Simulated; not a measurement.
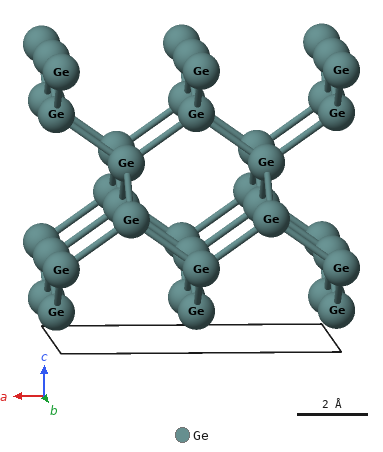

Starting structure of a slab of composition Ge (cut from the Fd-3m phase). The picture is a ball-and-stick view of the 2 × 2 repeat of the cell, outlined in the plane, without the vacuum, seen from a free direction.

Case: clean slab, lower half held. The slab is the (1 0 0) face of Ge. 3 atoms are held fixed.

Method: DFT PBEsol, scalar-relativistic, plane waves, PAW.

Input
```yaml
crystal:
  lattice:
    - [4.0133694111, 0.0, 0.0]
    - [0.0, 4.0133694111, 0.0]
    - [0.0, 0.0, 24.094701815]
  atoms:
    - { symbol: Ge, position: [0.0, 0.5, 0.35277465] }
    - { symbol: Ge, position: [0.0, 0.0, 0.41166479] }
    - { symbol: Ge, position: [0.5, 0.0, 0.47055493] }
    - { symbol: Ge, position: [0.5, 0.5, 0.52944507] }
    - { symbol: Ge, position: [0.0, 0.5, 0.58833521] }
    - { symbol: Ge, position: [0.0, 0.0, 0.64722535] }
basis:
  ecutwfc: 420
kpoints:
  mp_grid: { grid: [7, 7, 1] }
hamiltonian:
  xc: pbesol
scf:
  occupations: { method: gaussian, width: 0.1 }
output:
  forces: true
  eigenvalues: true
  write_density: true
  write_potential: true
  elf: true
  volumetric_format: npy
relax:
  adjacent_minimum: "off"
  f_tol: 0.03
  max_steps: 70
  constraints: [{ sites: [0, 1, 2] }]
efield:
  axis: 3
  dipole_correction: true
  ramp_width: 0.04
```

Launched with:
```bash
dft run input.yaml --threads 2 --pin off --max-ram 5120MiB --backend cpu --events-out ev --progress --plain --runs-dir out
```

Q: What does the optimiser find from here?

A: The atom that moves furthest is Ge6 (0.028 Å along the normal (+c)). The cell doesn't change. Among the contacts that change: Ge4–Ge5 2.458 → 2.472 Å. After 1 accepted move (2 points after the start) the energy has fallen by 1.9 meV per cell of the calculation. The largest force component left free by the constraints goes from 0.17 to 0.019 eV/Å. 1 step only repeated the SCF at the same geometry.

History of the run:

```
step  E − E(0), meV/atom  largest force component, eV/Å                         note
   0                0.00                         0.1744                             
   1               -0.32                         0.0194                             
   2               -0.32                         0.0194  same geometry, SCF repeated
```

Timing: a run of the PBEsol relaxation behind this (6 atoms in its input) needed 33 s (wall time) on 2 threads of Intel Xeon Platinum 8375C (Ice Lake), with a peak memory of 0.74 GiB. The host was shared, so the time is rough. The program was a development build.
